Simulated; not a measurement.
# Calculations on NbRu

### Relaxation

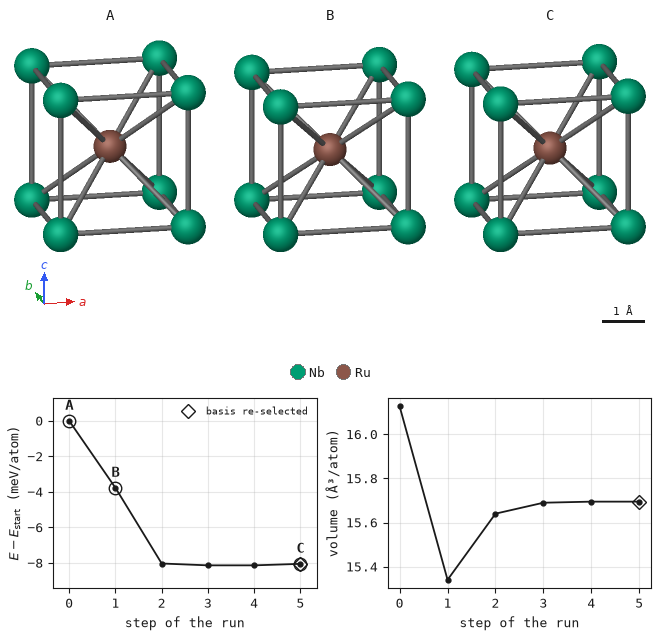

Frames of a relaxation of solid NbRu (set up in P4/mmm), marked on the history of the run. Style: ball-and-stick. Shown: the cell of the calculation, slightly off an axis.

Case: biaxial strain in the a-b plane of +3.0 %; c and atoms relaxed.

These are results of DFT PBEsol, scalar-relativistic, plane waves, PAW, not measurements. Set-up: plane-wave cutoff 420 eV; k-point mesh 18 × 18 × 16; occupations gaussian; smearing width 0.1 eV; no spin polarisation; cell relaxed at fixed a, b, gamma; force threshold 0.008 eV/Å; at most 40 steps.

### What happens along the run?

No atom moves by more than 0.005 Å relative to the cell. The drawn cell changes as follows: a = b unchanged at 3.116 Å, c 3.321 → 3.232 Å (−2.7 %); the volume changes by −2.7 %. Some distances before and after: Nb–Nb 3.321 → 3.232 Å, Ru–Ru 3.321 → 3.232 Å, Nb–Ru 2.759 → 2.733 Å. The space group stays P4/mmm (No. 123). The energy falls by 8.0 meV per atom in 4 accepted moves (5 points after the start). All forces vanish by symmetry, so only the cell relaxes. Pressure: −9.68 GPa at the start and −3.62 GPa at the end. The SCF was repeated once at an unchanged geometry on a basis and grid sized afresh for the cell, which shifted the energy by 0.1 meV per atom at most. Cost: 91 s on 1 thread of Arm Neoverse V2 (shared host), peak memory 0.54 GiB. Energy changes below include the shifts from bases selected anew. From step 0 to 1: volume −4.9 %, energy −3.8 meV per atom. From step 1 to 5: volume +2.3 %, energy −4.3 meV per atom.

| step | E − E(0), meV/atom | pressure, GPa | volume, Å³/atom | note |
| --- | --- | --- | --- | --- |
| 0 | 0.00 | -9.68 | 16.126 |  |
| 1 | -3.77 | 2.06 | 15.341 |  |
| 2 | -8.03 | -2.79 | 15.640 |  |
| 3 | -8.13 | -3.55 | 15.690 |  |
| 4 | -8.13 | -3.62 | 15.695 |  |
| 5 | -8.05 | -3.62 | 15.695 | same geometry, new basis |

### Relaxation

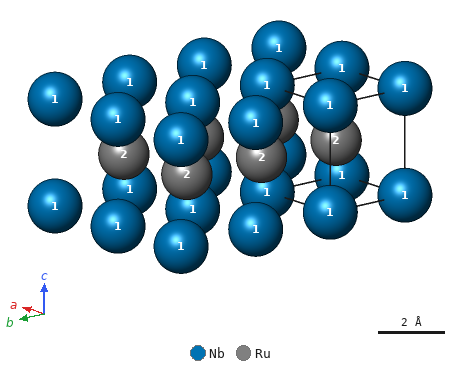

Starting structure of crystalline NbRu (set up in P4/mmm). Style: spheres-only. Shown: the cell of the calculation, repeated 2 × 3 × 1 with one cell outlined, from a free direction.

Case: biaxial strain in the a-b plane of -1.0 %; c and atoms relaxed.

These are results of DFT PBEsol, scalar-relativistic, plane waves, PAW, not measurements.

Input
```yaml
crystal:
  lattice:
    - [2.9952274297, 0.0, 0.0]
    - [0.0, 2.9952274297, 0.0]
    - [0.0, 0.0, 3.4024549679]
  atoms:
    - { symbol: Nb, position: [0.0, 0.0, 0.0] }
    - { symbol: Ru, position: [0.5, 0.5, 0.5] }
basis:
  ecutwfc: 420
kpoints:
  mp_grid: { grid: [18, 18, 16] }
hamiltonian:
  xc: pbesol
scf:
  occupations: { method: gaussian, width: 0.1 }
output:
  forces: true
  stress: true
  eigenvalues: true
relax:
  adjacent_minimum: "off"
  f_tol: 0.008
  max_steps: 40
  cell: { stress_tol: 0.015, fix: [a, b, gamma] }
```

Command:
```bash
dft run input.yaml --threads 1 --pin off --max-ram 2560MiB --backend cpu --events-out ev --progress --plain --runs-dir out
```

> What does the optimiser find from here?

The energy falls by 0.6 meV per atom in 1 accepted move (3 points after the start). All forces vanish by symmetry, so only the cell relaxes. Pressure: 3.61 GPa at the start and 1.98 GPa at the end. The line search rejected the trial step at point 1 of the run, counted from 0. At 1 point the geometry stayed and the basis and grid were re-selected for the new cell (energy shift of less than 0.05 meV per atom at most each time). No atom moves by more than 0.005 Å relative to the cell. The volume changes by +0.6 %, with a = b unchanged at 2.995 Å, c 3.402 → 3.423 Å (+0.6 %). Among the contacts that change: Nb1–Ru2 2.717 → 2.723 Å. The space group stays P4/mmm (No. 123). Cost: 64 s on 1 thread of Arm Neoverse V2 (shared host), peak memory 0.53 GiB.

### A change

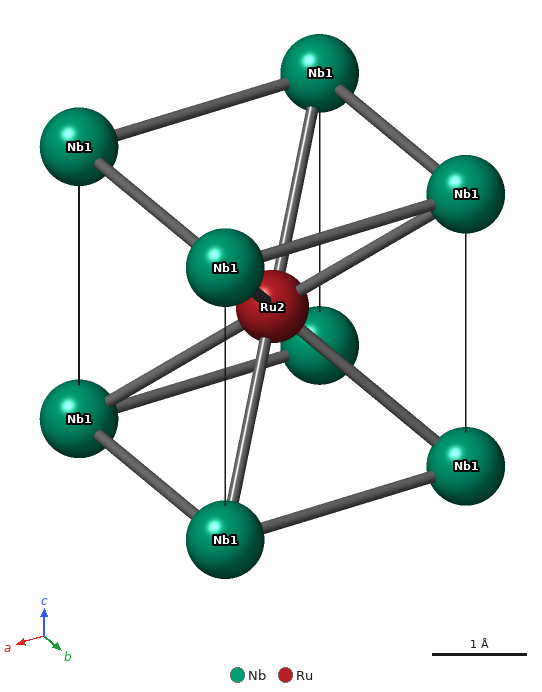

This is a crystal of NbRu (set up in P4/mmm). A ball-and-stick model of the cell of the calculation, seen from a free direction.

Method: DFT PBEsol, scalar-relativistic, plane waves, PAW. Set-up: plane-wave cutoff 420 eV; k-point mesh 18 × 18 × 16; occupations gaussian; smearing width 0.1 eV; no spin polarisation.

The variant: Biaxial strain in the a–b plane, +3.0 %, is applied. The c axis and the atoms are relaxed.

Input
```yaml
crystal:
  lattice:
    - [3.1162467197, 0.0, 0.0]
    - [0.0, 3.1162467197, 0.0]
    - [0.0, 0.0, 3.32128308]
  atoms:
    - { symbol: Nb, position: [0.0, 0.0, 0.0] }
    - { symbol: Ru, position: [0.5, 0.5, 0.5] }
basis:
  ecutwfc: 420
kpoints:
  mp_grid: { grid: [18, 18, 16] }
hamiltonian:
  xc: pbesol
scf:
  occupations: { method: gaussian, width: 0.1 }
output:
  forces: true
  stress: true
  eigenvalues: true
relax:
  adjacent_minimum: "off"
  f_tol: 0.008
  max_steps: 40
  cell: { stress_tol: 0.015, fix: [a, b, gamma] }
```

Launched with:
```bash
dft run input.yaml --threads 1 --pin off --max-ram 2560MiB --backend cpu --events-out ev --progress --plain --runs-dir out
```

> Predict the response.

The drawn cell changes as follows: a = b 3.025 → 3.116 Å (+3.0 %), c 3.382 → 3.232 Å (−4.4 %); the volume changes by +1.4 %. No atom moves by more than 0.005 Å relative to the cell. Some distances before and after: Nb–Nb 3.025 → 3.116 Å, Ru–Ru 3.025 → 3.116 Å, Nb–Ru 2.727 → 2.733 Å. The space group stays P4/mmm (No. 123). The energy rises by 21.4 meV per atom. Pressure: −0.1 GPa before, −3.6 GPa after. The principal stresses (compression positive) are 0.0 GPa along c and −5.4 GPa across it.

Drawn alike, the variant:

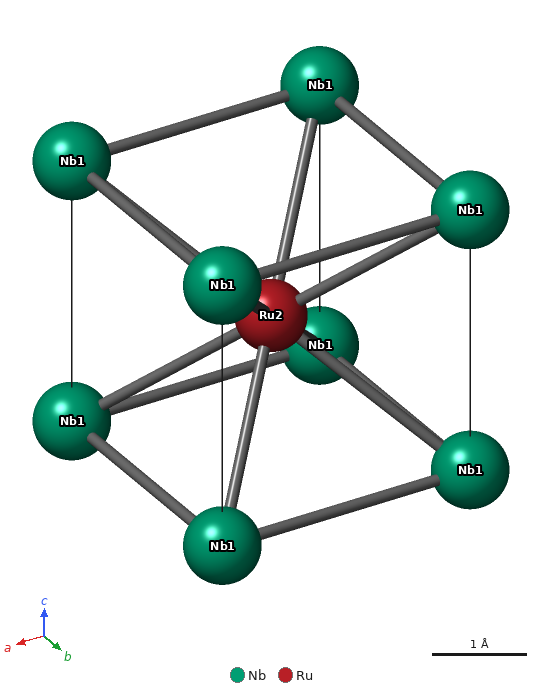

### Series

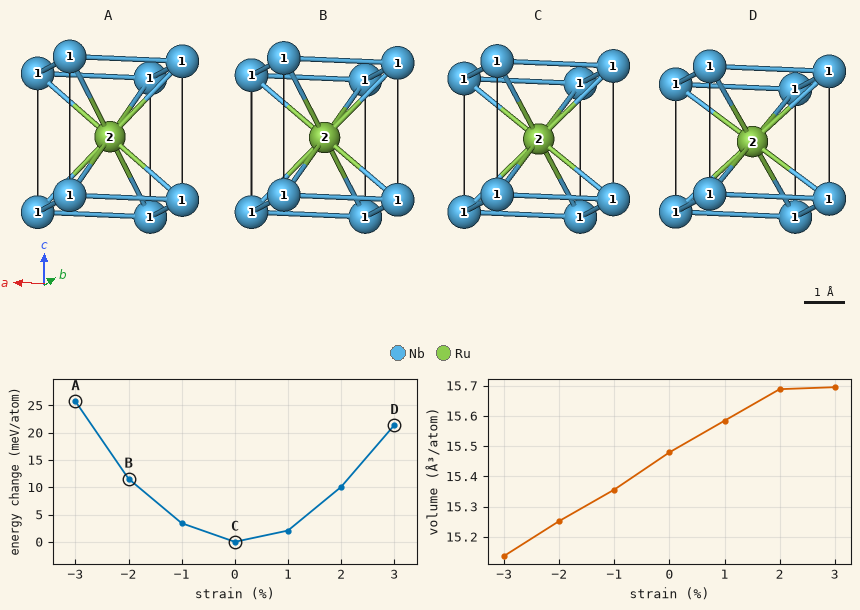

Members of a series of calculations on solid NbRu (set up in P4/mmm), marked on the first curve. The picture is a ball-and-stick view of the cell of the calculation, seen from a free direction.

Method: DFT PBEsol, scalar-relativistic, plane waves, PAW. (plane-wave cutoff 420 eV; k-point mesh 18 × 18 × 16; occupations gaussian; smearing width 0.1 eV; no spin polarisation)

Which kind of strain is it, and how does the structure respond?

Biaxial strain in the a–b plane, c and atoms relaxed. A (strain −3.0 %): energy change 25.8 meV/atom, volume 15.14 Å³ per atom. B (strain −2.0 %): energy change 11.6 meV/atom, volume 15.25 Å³ per atom. C (strain 0.0 %): energy change 0.0 meV/atom, volume 15.48 Å³ per atom. D (strain 3.0 %): energy change 21.4 meV/atom, volume 15.69 Å³ per atom. The rest compares A with D. The volume changes by +3.7 %, with a = b 2.935 → 3.116 Å (+6.2 %), c 3.515 → 3.232 Å (−8.0 %). Some distances before and after: Nb–Nb 2.935 → 3.116 Å, Ru–Ru 2.935 → 3.116 Å, Nb–Ru 2.719 → 2.733 Å.
